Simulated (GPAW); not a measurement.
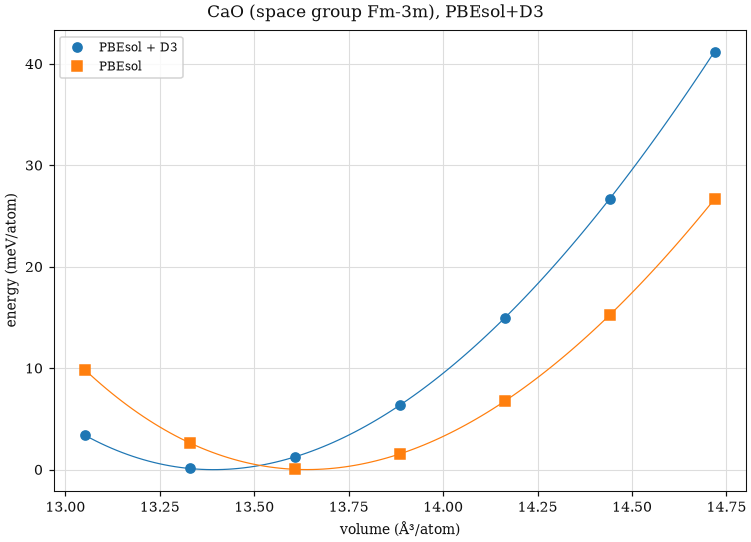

The plot gives the computed energy against volume, with one curve for each functional, for CaO (space group Fm-3m).

Computed with GPAW 26.7.0: PAW DFT in plane waves, on a grid or in atomic orbitals, no spin polarisation; energies at scaled volumes of the given cell, shape and fractions fixed, counted from the fit's minimum, third-order Birch-Murnaghan fit. All runs: no spin polarisation.

- k mesh: 8×8×8
- occupations: Fermi–Dirac
- smearing width: 0.05 eV
- potentials: PAW data sets made by gpaw setup for the functional
- wave cutoff: 800 eV

Give the values behind the plot as a table.

PBEsol + D3:
```json
{"volume (Å³/atom)": "13.05", "energy (meV/atom)": "3.37"}
{"volume (Å³/atom)": "13.33", "energy (meV/atom)": "0.12"}
{"volume (Å³/atom)": "13.61", "energy (meV/atom)": "1.25"}
{"volume (Å³/atom)": "13.89", "energy (meV/atom)": "6.35"}
{"volume (Å³/atom)": "14.16", "energy (meV/atom)": "14.96"}
{"volume (Å³/atom)": "14.44", "energy (meV/atom)": "26.71"}
{"volume (Å³/atom)": "14.72", "energy (meV/atom)": "41.21"}
```

PBEsol:
```json
{"volume (Å³/atom)": "13.05", "energy (meV/atom)": "9.81"}
{"volume (Å³/atom)": "13.33", "energy (meV/atom)": "2.63"}
{"volume (Å³/atom)": "13.61", "energy (meV/atom)": "0.01"}
{"volume (Å³/atom)": "13.89", "energy (meV/atom)": "1.54"}
{"volume (Å³/atom)": "14.16", "energy (meV/atom)": "6.75"}
{"volume (Å³/atom)": "14.44", "energy (meV/atom)": "15.26"}
{"volume (Å³/atom)": "14.72", "energy (meV/atom)": "26.68"}
```

Wall time of the runs with 2 atoms in the input: PBEsol equation of state, 84 s; PBEsol+D3 equation of state, 85 s. They ran on one thread of Arm Neoverse V2. Each time covers all that its run computed. The hosts were shared, so the times are rough.
